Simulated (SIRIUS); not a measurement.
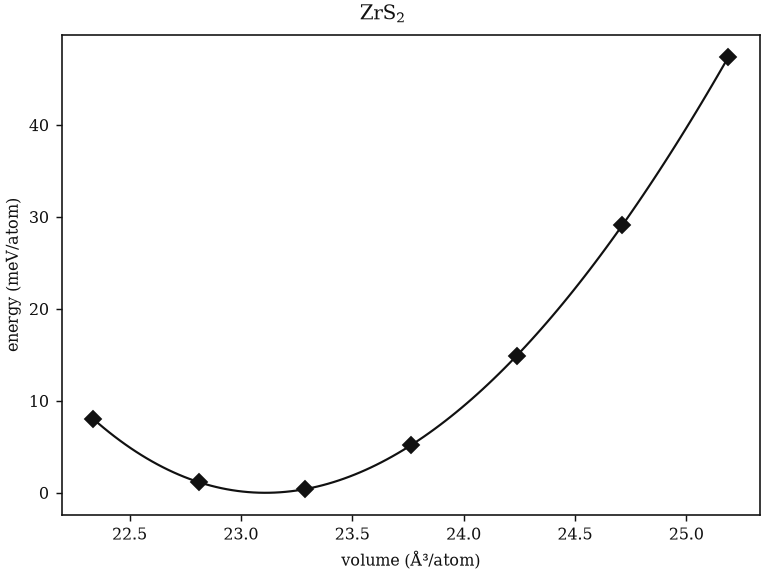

The plot gives the computed energy against volume for ZrS₂, space group P-3m1 (No. 164).

Cell as given: a = 3.691 Å, b = 3.691 Å, c = 6.041 Å, α = 90.00°, β = 90.00°, γ = 120.00°; 3 atoms.

Calculation (SIRIUS 7.10.0): plane-wave DFT, no spin polarisation; energies at scaled volumes of the given cell, shape and fractions fixed, counted from the fit's minimum, third-order Birch-Murnaghan fit. Level: PBEsol.

```
       setting                          value
        k mesh                          8×8×5
   occupations                    Fermi–Dirac
smearing width                        0.05 eV
    potentials  dojo sr pbesol 0.4.1 standard
   wave cutoff                       914.8 eV
density cutoff                        3659 eV
```

This calculation gives: equilibrium volume 23.11 Å³/atom and bulk modulus 94.0 GPa.

Now Zr is replaced by Ta on all its sites, which gives TaS₂ in the same structure. The second calculation uses wave cutoff 806.682 eV and k mesh 9×9×5. Predict the effect.

The equilibrium volume falls from 23.11 to 19.57 Å³/atom (−15 %) and the bulk modulus rises from 94.0 to 131.8 GPa (+40 %).

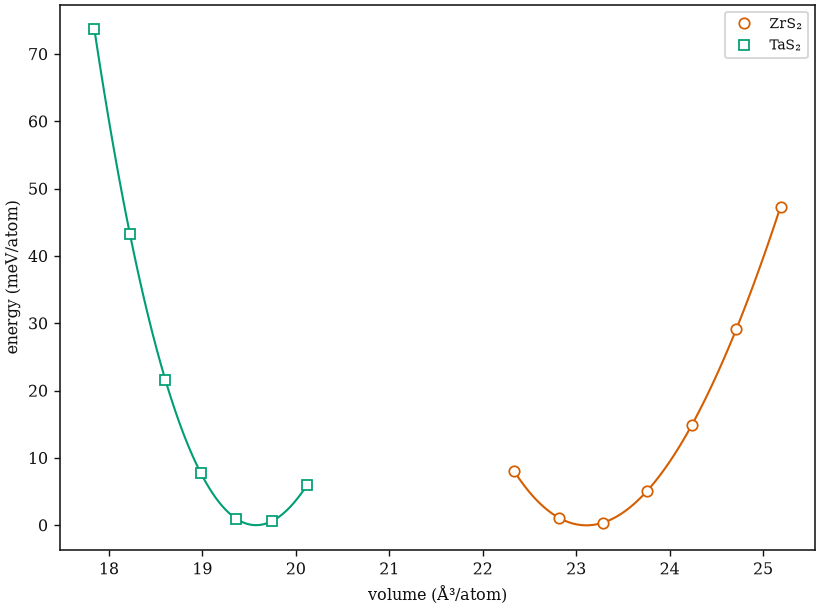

The two results together.

For both, limits of the calculation: the atomic fractions, and in a volume scan the shape, are frozen while scaling, which makes layered, chain and framework solids too stiff.

V0 and the bulk modulus come from third-order Birch–Murnaghan fits.

Cost: of two timed runs behind this (PBEsol equation of state; inputs of 3 atoms), the shorter needed 12 min of wall time and the longer 18 min, on one thread of Arm Neoverse N1 or Intel Xeon Platinum 8259CL (Skylake/Cascade Lake). The hosts were shared with other jobs, which can slow a run.
